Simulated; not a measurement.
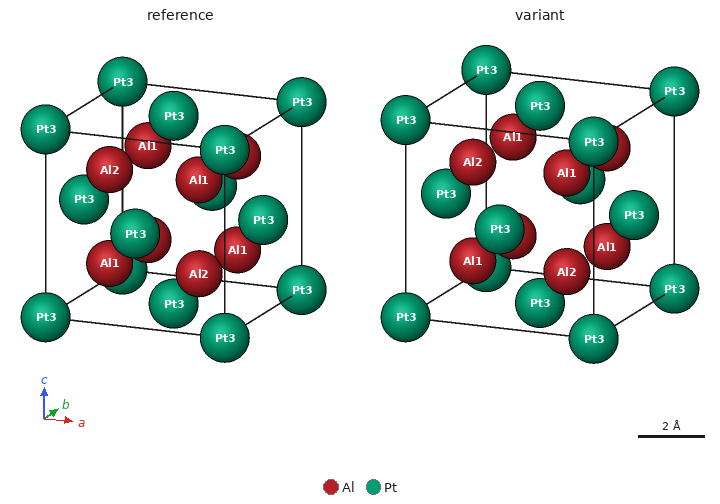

Left: a symmetric starting cell of Al2Pt. Right: the same structure after one change, at the same scale. Style: spheres-only. Shown: the conventional cell (4 times the calculation's cell), slightly off an axis. Lengths and directions refer to the drawn axes.

Method: DFT PBE, scalar-relativistic, plane waves, PAW. Set-up: plane-wave cutoff 420 eV; k-point mesh 12 × 12 × 12; occupations gaussian; smearing width 0.1 eV; no spin polarisation.

What distinguishes the right structure from the left one?

Answer. All lengths are scaled by +5.0 % (volume +15.7 %), the atoms keeping their fractional coordinates. No relaxation follows. The starting cell wasn't computed here and needn't be at equilibrium, so the pressure needn't be due to the change alone.

And its effect?

Answer. The pressure is −12.3 GPa (not all of it need come from the change, since the unchanged cell can be under pressure at this level too). All forces vanish by symmetry. Among the bonded contacts that change: Al–Pt 2.559 → 2.686 Å. The space group stays Fm-3m (No. 225).

The PBE single point behind this (3 atoms in its input) took 4.9 s (wall time) on one thread (processor not recorded). The program was a development build.
